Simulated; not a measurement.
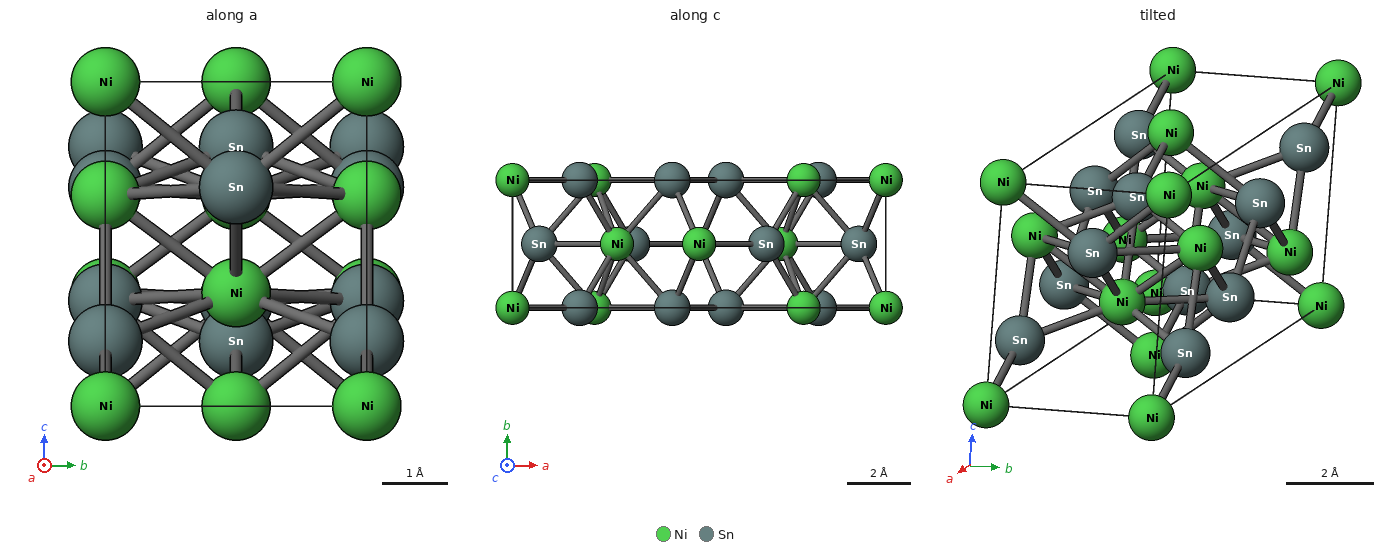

We look at a ball-and-stick model of the crystal along the a axis, along the c axis and slightly off an axis. The edges of the conventional unit cell are marked.

Lattice parameters: a = 12.22 Å, b = 4.06 Å, c = 5.19 Å, α = 90.00°, β = 103.78°, γ = 90.00°.

Question: What composition does the cell have?

Answer: Ni3Sn4. The cell holds 6 Ni, 8 Sn, counting shared atoms by their share.

Question: State the lattice type.

Answer: Base-centred monoclinic.

Question: State the space group and its number.

Answer: C2/m (No. 12), with Ni on 4i, Sn on 4i, Ni on 2a and Sn on 4i.

Provenance: a structure as deposited in the Crystallography Open Database. Earlier steps of the study may have refined or changed the cell and positions. It was the input of a calculation with the program.

At this level of theory the cell isn't at rest (compressed, at 4 GPa and force components up to 1.1 eV/Å), so its distances can differ from those at equilibrium, the more so the softer the solid.

Cost: the run behind this (7 atoms in its input) took 53 s on 2 threads of Arm Neoverse V1, with a peak memory of 1.1 GiB. Launch command: `dft run input.yaml --threads 2 --pin off --max-ram 5120MiB --backend cpu --events-out ev --progress --plain --runs-dir out`. The host was shared with other jobs. The program was a development build.
